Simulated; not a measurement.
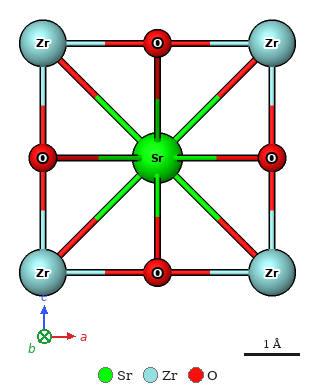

A crystal of SrZrO3 (set up in Pm-3m), before the relaxation. A ball-and-stick model of the cell of the calculation, seen along the b axis.

These are results of an electronic-structure code, DFT r2SCAN, scalar-relativistic, plane waves, PAW, not measurements.

Input
```yaml
crystal:
  lattice:
    - [4.197594, 0.0, 0.0]
    - [0.0, 4.197594, 0.0]
    - [0.0, 0.0, 4.197594]
  atoms:
    - { symbol: Sr, position: [0.5, 0.5, 0.5] }
    - { symbol: Zr, position: [0.0, 0.0, 0.0] }
    - { symbol: O, position: [0.0, 0.5, 0.0] }
    - { symbol: O, position: [0.0, 0.0, 0.5] }
    - { symbol: O, position: [0.5, 0.0, 0.0] }
basis:
  ecutwfc: 500
kpoints:
  mp_grid: { grid: [6, 6, 6] }
hamiltonian:
  xc: r2scan
scf:
  occupations: { method: gaussian, width: 0.02 }
output:
  forces: true
  stress: true
  eigenvalues: true
relax:
  adjacent_minimum: "off"
  f_tol: 0.005
  max_steps: 80
  cell: { stress_tol: 0.05 }
```

Command:
```bash
dft run input.yaml --threads 1 --pin off --max-ram 2560MiB --backend cpu --events-out ev --progress --plain --runs-dir out
```

Q: Predict the outcome.

A: The atoms keep their places relative to the cell (all moves are under 0.005 Å). Cell: a = b = c 4.198 → 4.147 Å (−1.2 %). Volume −3.5 %. Among the contacts that change: Sr1–Zr2 3.635 → 3.592 Å, Sr1–O3 2.968 → 2.933 Å, Zr2–O3 2.099 → 2.074 Å. The space group stays Pm-3m (No. 221). After 3 accepted moves (4 points after the start) the energy has fallen by 47.0 meV per cell of the calculation. All forces vanish by symmetry, so only the cell relaxes. Pressure: −5.56 GPa at the start and 0.00 GPa at the end. At 1 point the geometry stayed and the basis and grid were re-selected for the new cell (energy shift of 1.3 meV per cell of the calculation at most each time). The run took 31 s on 1 thread of Intel(R) Xeon(R) Platinum 8259CL CPU @ 2.50GHz (Skylake/Cascade Lake), with other jobs on the host, peak memory 0.59 GiB.

After the run, drawn alike:

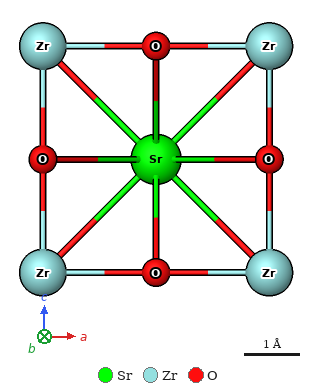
